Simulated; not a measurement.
# Molecular dynamics of AlN (part 4 of 4)

AlN (P6₃/mmc, 16 atoms in the cell); DFT PBE, scalar-relativistic, plane waves, PAW, no spin polarisation; cutoff 420 eV, 2×2×2 k-mesh, Fermi–Dirac smearing of 0.1034 eV. The structure derives from a Materials Project entry. Some settings of this run were made unusual or wrong on purpose.

Geometry of the input (Å; fractional positions):
```
1.6779  2.9061  -4.2427
1.6779  2.9061  4.2427
5.0336  -2.9061  0.0000
Al 0.8750  0.6250  0.8333
Al 0.1250  0.8750  0.3333
Al 0.3750  0.1250  0.8333
Al 0.6250  0.3750  0.3333
Al 0.1250  0.3750  0.1667
Al 0.3750  0.6250  0.6667
Al 0.6250  0.8750  0.1667
Al 0.8750  0.1250  0.6667
N  0.1250  0.3750  0.8333
N  0.3750  0.6250  0.3333
N  0.6250  0.8750  0.8333
N  0.8750  0.1250  0.3333
N  0.8750  0.6250  0.1667
N  0.1250  0.8750  0.6667
N  0.3750  0.1250  0.1667
N  0.6250  0.3750  0.6667
```

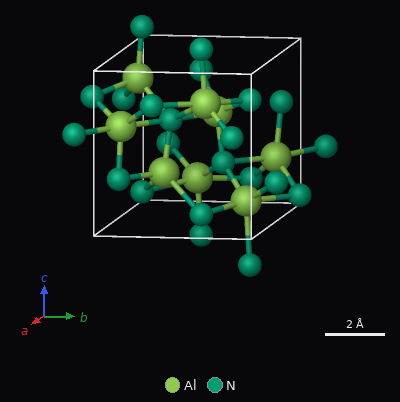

The geometry at step 26 of the log (ball-and-stick view of the cell of the calculation, seen slightly off an axis; bonded neighbours outside the cell are drawn too).

Trajectory as extended XYZ, continued:
```
16
Lattice="1.6779 2.9061 -4.2427 1.6779 2.9061 4.2427 5.0336 -2.9061 0.0000" Properties=species:S:1:pos:R:3:forces:R:3 step=21 time_fs=168.0 energy=-7390.51700 temperature=878.5 pressure_GPa=-1.88
Al    6.6216    2.1314   -1.2369    0.1368   0.2964   0.9941
Al    3.3409    2.2213    3.1187   -0.0590  -0.3617   0.1536
Al    5.0272   -0.7806   -1.2091   -0.9746  -0.0398   0.2291
Al    3.2991    2.1157   -1.2543    0.4979   0.3088   0.2313
Al    1.5067    1.3225    1.0188    2.4385  -1.3500  -0.0197
Al    4.9038    1.1661    0.9372    0.2911   1.7741   0.0745
Al    3.3108    4.0962    0.8553    0.1257  -0.2949   0.0690
Al    5.0271    1.2084   -3.2994   -1.0717  -0.9788   0.1506
N     4.9206   -0.6344    0.9743    0.3590  -1.5727   0.5861
N     3.2692    2.1615    1.0961    0.7792   0.9191  -0.0917
N     6.6033    2.0747    1.1260    0.7810  -0.1728  -1.1891
N     3.4169    2.1848   -3.1980   -2.8799   0.3271  -0.0142
N     3.4055    4.0519   -1.0956   -2.0030   0.9671  -0.1563
N     4.8593    1.0903    3.2670    1.8770   0.5738  -0.9731
N     1.6362    1.2457   -0.8855    0.0815  -0.4756  -1.8374
N     5.0178    1.1467   -1.2697   -0.3793   0.0798   1.7932
16
Lattice="1.6779 2.9061 -4.2427 1.6779 2.9061 4.2427 5.0336 -2.9061 0.0000" Properties=species:S:1:pos:R:3:forces:R:3 step=22 time_fs=176.0 energy=-7389.56583 temperature=545.2 pressure_GPa=-0.37
Al    6.5983    2.1011   -1.1713    1.4952   0.9534   0.9029
Al    3.3911    2.2264    3.0999   -1.5027   0.2763   0.2525
Al    4.9937   -0.8220   -1.2016    0.2835   0.1096  -0.1556
Al    3.3232    2.1501   -1.2690   -0.3170  -1.3813   0.0058
Al    1.4621    1.3306    1.0223    4.5599  -2.6472  -0.5555
Al    4.8823    1.1463    0.9281    0.1502   0.7915   0.2651
Al    3.2903    4.1193    0.8177    1.5962  -1.6354   0.8451
Al    5.0565    1.2355   -3.2811   -1.9347  -0.8836  -0.0106
N     4.9803   -0.7376    0.9213   -2.0666   1.3964   1.2425
N     3.1862    2.1024    1.1484    2.3468   1.3112  -0.3977
N     6.6819    1.9142    1.1120   -1.6741   2.0527  -1.2075
N     3.3810    2.2451   -3.1984   -1.6632  -0.9569  -0.5664
N     3.4039    3.9263   -1.0695   -1.4182   3.7737   0.0001
N     4.8877    1.1764    3.2324    2.2294  -1.4670  -0.3862
N     1.6714    1.2717   -0.9335   -0.2776  -0.8934  -1.3387
N     5.0639    1.1650   -1.2498   -1.8072  -0.8001   1.1042
16
Lattice="1.6779 2.9061 -4.2427 1.6779 2.9061 4.2427 5.0336 -2.9061 0.0000" Properties=species:S:1:pos:R:3:forces:R:3 step=23 time_fs=184.0 energy=-7390.20652 temperature=852.5 pressure_GPa=-1.10
Al    6.6093    2.1219   -1.0793    1.0826   0.2954   0.2350
Al    3.4144    2.2333    3.0868   -1.4260   0.2076   0.1853
Al    4.9710   -0.8469   -1.2342    1.2885   0.2432   0.1357
Al    3.3209    2.1282   -1.2893   -0.3465  -0.1980   0.2362
Al    1.5166    1.2669    1.0199    1.8496  -0.9632  -0.6433
Al    4.8386    1.1511    0.8865    0.7507  -0.3144   0.3466
Al    3.3126    4.0941    0.8028    0.7261  -1.3584   1.4684
Al    5.0363    1.2515   -3.2364   -1.4417  -0.8757  -0.4354
N     4.9580   -0.7748    0.9210   -0.4282   1.2126   1.5581
N     3.1793    2.1087    1.1358    2.3766   0.7466  -0.2331
N     6.6667    1.8551    1.0663   -1.7047   2.6527  -1.0853
N     3.2863    2.2243   -3.2248    0.0433  -0.7831  -0.5039
N     3.3404    3.9570   -1.0492   -0.4069   2.4036  -1.0323
N     4.9845    1.2483    3.2340   -0.1121  -2.2658  -0.1409
N     1.7091    1.2830   -1.0423   -1.1114  -1.4153  -0.1294
N     5.0237    1.1235   -1.1832   -1.1399   0.4122   0.0384
16
Lattice="1.6779 2.9061 -4.2427 1.6779 2.9061 4.2427 5.0336 -2.9061 0.0000" Properties=species:S:1:pos:R:3:forces:R:3 step=24 time_fs=192.0 energy=-7390.76469 temperature=986.8 pressure_GPa=-1.81
Al    6.6585    2.1843   -0.9963   -0.0791  -0.2234  -1.1332
Al    3.4164    2.2391    3.0729   -0.7673  -0.8750   0.1339
Al    4.9815   -0.8699   -1.2999    0.8093   0.4078   0.8494
Al    3.3193    2.0680   -1.3376   -0.3814   1.5474   0.9685
Al    1.6302    1.1781    1.0048   -0.9332   0.9938  -0.0728
Al    4.8412    1.1365    0.8421    0.6133  -0.8798   0.5747
Al    3.3467    4.0561    0.8034   -1.3244  -1.0178   0.8482
Al    5.0077    1.2286   -3.1838   -0.0675  -0.7552  -1.0954
N     4.9422   -0.7649    1.0028    0.7248   0.0820   0.8680
N     3.2464    2.1410    1.1367    1.1526  -0.0793  -0.8069
N     6.5634    1.9340    1.0026    0.8515   1.9399  -0.2647
N     3.2265    2.1351   -3.2584    1.5550   0.6879  -0.1326
N     3.2797    4.0848   -1.0878    0.7069  -0.4798  -0.7369
N     5.0412    1.2191    3.2526   -1.2939  -1.2118   0.1106
N     1.7211    1.2314   -1.1349   -1.3836  -0.7095   0.7714
N     4.9587    1.1081   -1.1255   -0.1831   0.5729  -0.8822
16
Lattice="1.6779 2.9061 -4.2427 1.6779 2.9061 4.2427 5.0336 -2.9061 0.0000" Properties=species:S:1:pos:R:3:forces:R:3 step=25 time_fs=200.0 energy=-7390.21207 temperature=903.3 pressure_GPa=-0.66
Al    6.6964    2.2693   -0.9726   -0.7882  -1.8786  -2.3231
Al    3.3908    2.2239    3.0695   -0.2401  -1.9122   0.0500
Al    5.0175   -0.8881   -1.3499   -0.9181   0.5232   1.5059
Al    3.3196    2.0271   -1.3825   -0.7375   1.7304   1.6334
Al    1.7370    1.1096    0.9958   -2.1814   1.6958   0.3867
Al    4.8718    1.1041    0.8199    0.6050  -1.1362   0.3174
Al    3.3401    4.0049    0.8273   -0.8447  -0.1056  -0.2926
Al    4.9694    1.1522   -3.1602    1.6562   0.3085  -1.2419
N     4.9755   -0.7819    1.1214    0.2488  -0.1015  -0.4197
N     3.3298    2.1330    1.0899   -0.0491  -0.3653  -0.6910
N     6.4908    2.0921    0.9606    1.7526  -0.1090   0.7482
N     3.2801    2.0586   -3.2674    0.4408   1.4270  -0.2044
N     3.2695    4.2058   -1.1517    1.4867  -2.0329   0.7677
N     5.0363    1.1485    3.2887   -0.4287   1.9854  -0.4793
N     1.6832    1.1681   -1.1938   -0.4658   0.4379   0.7506
N     4.9201    1.1273   -1.1281    0.4636  -0.4670  -0.5077
16
Lattice="1.6779 2.9061 -4.2427 1.6779 2.9061 4.2427 5.0336 -2.9061 0.0000" Properties=species:S:1:pos:R:3:forces:R:3 step=26 time_fs=208.0 energy=-7389.22181 temperature=559.0 pressure_GPa=0.76
Al    6.6918    2.3172   -0.9862   -0.4488  -2.1905  -2.3242
Al    3.3737    2.1831    3.0734    0.3694  -1.0648   0.0868
Al    5.0468   -0.9248   -1.3537   -2.1752   1.6964   1.1982
Al    3.3145    2.0192   -1.3949   -0.5470   1.2207   2.0746
Al    1.7813    1.0544    1.0275   -2.1454   2.1020   0.3072
Al    4.8884    1.0688    0.7991    1.7374  -1.2755  -0.0366
Al    3.3255    3.9524    0.8615    0.1836   0.7053  -0.7340
Al    4.9444    1.1050   -3.1690    2.8908   2.3752  -0.5304
N     5.0442   -0.8488    1.1913   -0.1454   0.7047  -1.0688
N     3.4093    2.0735    0.9668   -2.0187   0.3822   0.3366
N     6.4592    2.2573    0.9500    1.3119  -4.3027   0.5723
N     3.3620    2.0386   -3.2807   -1.4089   1.7478   0.2049
N     3.3364    4.2691   -1.1573    0.4689  -2.4202   1.2413
N     5.0176    1.2086    3.3120    0.2342   1.4005  -1.3004
N     1.6323    1.1591   -1.2479    0.7230  -0.2278   0.1251
N     4.9118    1.1308   -1.1381    0.9700  -0.8532  -0.1525
16
Lattice="1.6779 2.9061 -4.2427 1.6779 2.9061 4.2427 5.0336 -2.9061 0.0000" Properties=species:S:1:pos:R:3:forces:R:3 step=27 time_fs=216.0 energy=-7389.55817 temperature=803.9 pressure_GPa=0.24
Al    6.6879    2.3194   -1.0479   -0.2617  -1.5976  -0.8683
Al    3.4005    2.1204    3.0916   -0.2537   1.5329   0.0230
Al    5.0503   -0.9549   -1.3189   -1.4942   2.3651   0.1077
Al    3.3092    2.0490   -1.3572   -0.0910   0.1717   1.8576
Al    1.7881    1.0320    1.0999   -1.6381   2.3958  -0.3116
Al    4.8982    1.0243    0.7687    1.9723  -0.2556  -0.2449
Al    3.3390    3.9213    0.8583    0.0876   0.9296  -0.0624
Al    4.9791    1.1474   -3.2120    1.7088   0.6224   0.3297
N     5.1271   -0.8739    1.1817   -0.8621   0.9948  -0.9243
N     3.3996    2.0246    0.8729   -1.9050   0.4056   0.5626
N     6.4340    2.2252    0.9714    1.7006  -2.4588  -0.4265
N     3.3484    2.0939   -3.2947   -0.6109   0.6452   0.8658
N     3.4380    4.2373   -1.1351   -1.3775  -2.4070   0.7593
N     4.9909    1.3342    3.3062    1.6771  -1.9793  -0.8724
N     1.6332    1.1507   -1.3200    0.7660  -0.9075   0.0250
N     4.9672    1.1310   -1.1416    0.5818  -0.4575  -0.8203
16
Lattice="1.6779 2.9061 -4.2427 1.6779 2.9061 4.2427 5.0336 -2.9061 0.0000" Properties=species:S:1:pos:R:3:forces:R:3 step=28 time_fs=224.0 energy=-7390.09997 temperature=892.2 pressure_GPa=-0.91
Al    6.6898    2.2863   -1.1383   -0.0816  -1.5198   0.8965
Al    3.4417    2.1016    3.1332   -1.9379   2.3324  -0.1101
Al    5.0448   -0.9230   -1.2468    0.6780   1.4656  -1.6008
Al    3.3026    2.0901   -1.2917    0.2797  -0.7230   1.1693
Al    1.7741    1.0489    1.1644   -1.1239   1.6730  -0.6837
Al    4.9292    0.9804    0.7422    1.1550   1.8056  -0.5422
Al    3.3706    3.9144    0.8374   -0.7768   1.0193   1.1341
Al    5.0547    1.2056   -3.2678   -0.1176  -1.4930   1.1631
N     5.1815   -0.8363    1.1462   -1.3444   0.3947  -1.0534
N     3.3198    2.0163    0.8328    0.4699  -0.6322   0.3953
N     6.4612    2.0810    0.9760    1.9615   0.2807  -0.7870
N     3.3208    2.1288   -3.2746    0.5265   0.2058   0.2306
N     3.4318    4.1309   -1.0896   -0.3376  -1.1069  -0.4441
N     5.0125    1.3557    3.2921    1.8692  -2.9852  -0.3407
N     1.6996    1.1276   -1.3787   -0.9068  -0.8296   0.5676
N     5.0526    1.1078   -1.2220   -0.3135   0.1126   0.0055
16
Lattice="1.6779 2.9061 -4.2427 1.6779 2.9061 4.2427 5.0336 -2.9061 0.0000" Properties=species:S:1:pos:R:3:forces:R:3 step=29 time_fs=232.0 energy=-7390.33871 temperature=763.8 pressure_GPa=-1.71
Al    6.6875    2.2212   -1.2062    0.5390  -0.5015   1.9887
Al    3.4265    2.1358    3.1579   -0.3224   0.8753  -0.0130
Al    5.0675   -0.8593   -1.1793    1.2344  -0.0658  -2.5983
Al    3.3117    2.1073   -1.2206    0.2186  -1.1449   0.2509
Al    1.7240    1.0877    1.1866    0.1425   0.6340  -0.8323
Al    4.9782    0.9925    0.7179    1.2630   2.6079   0.2272
Al    3.3826    3.9387    0.8294   -1.2297   0.8331   2.0360
Al    5.1109    1.2294   -3.2887   -1.0003  -2.1044   0.4316
N     5.1728   -0.7937    1.1095   -0.8908  -0.1466  -1.4774
N     3.3405    2.0051    0.8372    0.5110  -0.7480   0.3696
N     6.5886    1.9696    0.9527    0.9861   1.0181  -0.7717
N     3.3257    2.1333   -3.2383    0.8417   0.3563  -0.5669
N     3.3704    4.0514   -1.0498    0.8903   0.1799  -1.8629
N     5.0818    1.2865    3.2359   -0.4950  -1.6743   0.3422
N     1.7451    1.1143   -1.3696   -1.4263  -0.5897   0.9628
N     5.1457    1.0746   -1.3292   -1.2622   0.4705   1.5135
16
Lattice="1.6779 2.9061 -4.2427 1.6779 2.9061 4.2427 5.0336 -2.9061 0.0000" Properties=species:S:1:pos:R:3:forces:R:3 step=30 time_fs=240.0 energy=-7390.38002 temperature=1014.5 pressure_GPa=-1.28
Al    6.6957    2.1498   -1.2453    1.5406   0.9678   1.4300
Al    3.3999    2.1697    3.1526    0.7150  -0.6459   0.2767
Al    5.1180   -0.7964   -1.1737    0.2005  -1.8483  -1.6193
Al    3.3313    2.0900   -1.1677    0.0973  -0.7157  -0.5843
Al    1.6817    1.1421    1.1881    1.0983  -0.2166  -1.1957
Al    5.0429    1.1006    0.7178    1.4492   0.6309   1.3239
Al    3.3521    3.9899    0.8494    0.9451  -0.2111   1.4461
Al    5.1309    1.1954   -3.3139   -1.0434  -1.1477  -0.5338
N     5.1209   -0.7448    1.0358    0.0998  -0.1844  -1.3638
N     3.4309    1.9978    0.8661   -0.7331   0.3249  -0.1294
N     6.7612    1.8919    0.9419   -1.7240   2.1088  -0.6607
N     3.3326    2.1634   -3.2178    0.6735  -0.2956  -0.6334
N     3.4053    4.0168   -1.0773    0.4115   0.7115  -1.5575
N     5.0889    1.1954    3.1606   -0.3110  -0.2902   0.8596
N     1.7578    1.0907   -1.2992   -1.0829   0.3844   0.6738
N     5.2469    1.0482   -1.3986   -2.3362   0.4271   2.2678
```

The PBE dynamics run behind this (16 atoms in its input) needed 20 s on 4 threads (processor not recorded). Command: `dft run input.yaml --threads 4 --pin off --max-ram 5120MiB --backend cpu --events-out ev --progress --plain --runs-dir out`. The program was a development build.
